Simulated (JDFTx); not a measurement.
## Energy of BN along an even scaling of the cell

System: BN (P6₃/mmc, 4 atoms in the cell).
Method: Kohn-Sham DFT of a periodic cell, PBE, PseudoDojo-SR-PBE-0.5-standard, no spin polarisation (JDFTx 1.7.0 (patched build)).

The 7 runs differ only in the geometry, by an even scaling of the cell at fixed fractional positions. The structure derives from an entry of the Crystallography Open Database.

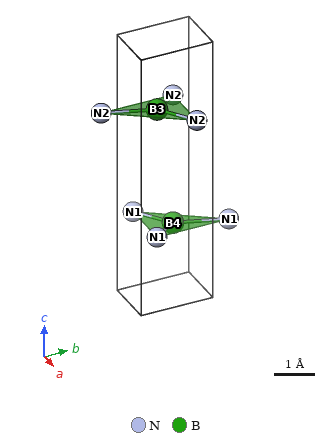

Figure 1. The structure of run 4 (polyhedral view of the cell of the calculation, seen slightly off an axis; polyhedra are completed across the faces of the cell; atoms are numbered from 1 in the order of the input).

### Input of run 4
```
lattice \
    4.7209893936    -2.3604946968     0.0000000000 \
    0.0000000000     4.0884967459     0.0000000000 \
    0.0000000000     0.0000000000    12.5396556452
coords-type Lattice
ion N      0.6666666667     0.3333333333     0.2500000000 1
ion N      0.3333333333     0.6666666667     0.7500000000 1
ion B      0.6666666667     0.3333333333     0.7500000000 1
ion B      0.3333333333     0.6666666667     0.2500000000 1

ion-species pseudo/N.upf
ion-species pseudo/B.upf
elec-cutoff 42 336
elec-ex-corr gga-PBE
kpoint-folding 12 12 4
elec-smearing Fermi 0.0018374661
elec-n-bands 14
electronic-SCF nIterations 100 energyDiffThreshold 1e-09
electronic-minimize nIterations 30 energyDiffThreshold 1e-7
forces-output-coords Cartesian

dump-name run.$VAR
dump End Ecomponents EigStats BandEigs Kpoints Forces Stress
```

Command:
```bash
jdftx -c 1 -i BN.in -o BN.out
```

Lattice vectors (Å) and fractional positions of run 4:
```
   2.498240    0.000000    0.000000
  -1.249120    2.163539    0.000000
   0.000000    0.000000    6.635700
N   0.666667  0.333333  0.250000
N   0.333333  0.666667  0.750000
B   0.666667  0.333333  0.750000
B   0.333333  0.666667  0.250000
```

Run 6 differs from it as follows:
```diff
-    4.7209893936    -2.3604946968     0.0000000000 \
-    0.0000000000     4.0884967459     0.0000000000 \
-    0.0000000000     0.0000000000    12.5396556452
+    4.7831147994    -2.3915573997     0.0000000000 \
+    0.0000000000     4.1422989256     0.0000000000 \
+    0.0000000000     0.0000000000    12.7046700375
```

### Results, with one run withheld

```tsv
run	volume per atom (Å³)	free energy per atom, from the lowest run given (meV)	pressure (GPa)	gap on the mesh (eV)
1	8.429	46.37	22.15	4.39
2	8.608	25.17	15.81	4.37
3	8.787	10.76	10.01	4.34
4	8.967	2.55	4.72	4.32
5	9.146	0.00	−0.11	4.30
6	9.325	?	?	?
7	9.505	9.98	−8.57	4.25
```

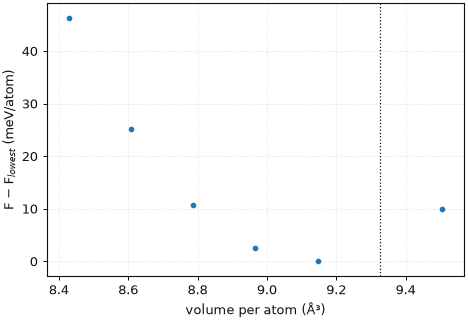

Figure 2. Free energy per atom of the runs given; the dotted line marks run 6.

What should run 6 give?

A cubic polynomial in V^(−2/3) (the Birch–Murnaghan form), fitted to the 6 runs given, misses them by at most 0.01 meV per atom. With x = V^(−2/3) − 0.23293 Å⁻², it reads F = 5.101 + 2420.1 x + 2.8662e+05 x² − 1.7913e+05 x³ (meV per atom). At run 6 it gives 2.62 meV per atom, and the run itself gives 2.62. The slope of the fit gives a pressure −dF/dV of −4.50 GPa there, and the run prints −4.53 GPa. The fit has its minimum at 9.142 Å³ per atom, where V d²F/dV² gives 235 GPa. Cell shape and fractional positions are held, so this is the stiffness under even scaling; the relaxed bulk modulus wasn't computed and can be far lower in a crystal of layers, chains or molecules like this one. The gap on the mesh goes, without turning, from 4.39 eV in run 1 to 4.25 eV in run 7; run 6 has 4.27 eV. These are gaps of this functional on this mesh, which can miss the band edges; they aren't the measured gap.

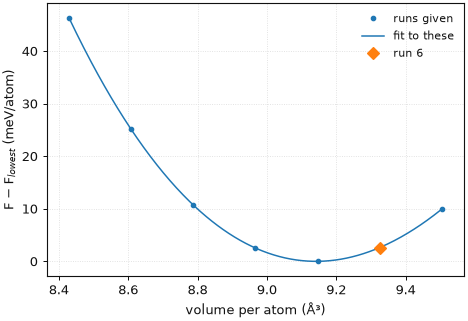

Figure 3. The fit and the withheld run.

### Some lines of the output (run 6)
```
[...]
unit cell volume = 251.719
     Etot =      -25.8296025465651411
        F =      -25.8296025465651411
	HOMO-LUMO gap: +0.156955
	Optical gap  : +0.168602 at state 56 ( [ +0.333333 +0.333333 +0.500000 ] spin 0 )
```

Cost: 7 timed runs behind this (PBE equation of state; inputs of 4 atoms) took 94 s to 1.7 min of wall time each (median 99 s), on one thread of Arm Neoverse V2. The hosts were shared with other jobs, which can slow a run.
